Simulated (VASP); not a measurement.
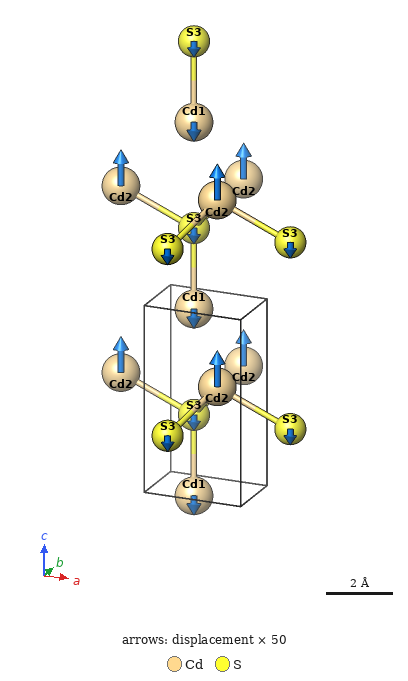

This is a relaxation of crystalline Cd2S (set up in P3m1). The starting structure is drawn; blue arrows show the displacements (the part carried along by the change of the cell is left out), magnified 50 times.

A ball-and-stick model of the cell of the calculation, repeated 1 × 1 × 2 with one cell outlined, seen slightly off an axis.

The run lets cell and atoms move.

These are results of Kohn-Sham DFT of a periodic cell, PBEsol, VASP PAW PBE potentials, recommended in VASP, not measurements.

The input:
```
PREC = Accurate
ENCUT = 600
EDIFF = 1E-6
ISMEAR = 0
SIGMA = 0.02
LREAL = F
LASPH = T
NELM = 100
ALGO = Normal
ISIF = 3
LWAVE = F
LCHARG = F
GGA = PS
IBRION = 2
NSW = 60
EDIFFG = -0.01
```

Launched with:
```bash
cat potpaw_PBE.64/Cd/POTCAR potpaw_PBE.64/S/POTCAR > POTCAR
mpirun -np 1 vasp_std > vasp.out
```

Which element moves most?

Answer. Cadmium: up to 0.023 Å, against 0.010 Å for sulfur.

Describe the change and its energy.

Answer. The largest move relative to the cell is that of Cd2, 0.023 Å along +c. Largest moves by element: Cd 0.023 Å, S 0.010 Å. The drawn cell changes as follows: a = b 3.963 → 3.856 Å (−2.7 %), c 5.809 → 5.699 Å (−1.9 %); the volume changes by −7.1 %. Near-neighbour distances that change, for instance: Cd2–S3 2.601 → 2.552 Å, Cd1–S3 2.515 → 2.470 Å. The space group stays P3m1 (No. 156). Over 8 geometry steps the energy falls by 17.3 meV per atom. Largest force component: 0.096 eV/Å at the start, 0.0062 eV/Å at the end. Pressure: −2.91 GPa at the start and 0.01 GPa at the end.

Limits of the set-up: without a dispersion correction the spacing of layers or molecules that only dispersion holds together is unreliable.

The PBEsol cell relaxation behind this (3 atoms in its input) needed 2.9 min on one MPI rank of Intel Xeon Platinum 8259CL (Skylake/Cascade Lake). The host was shared with other jobs, which can slow a run.
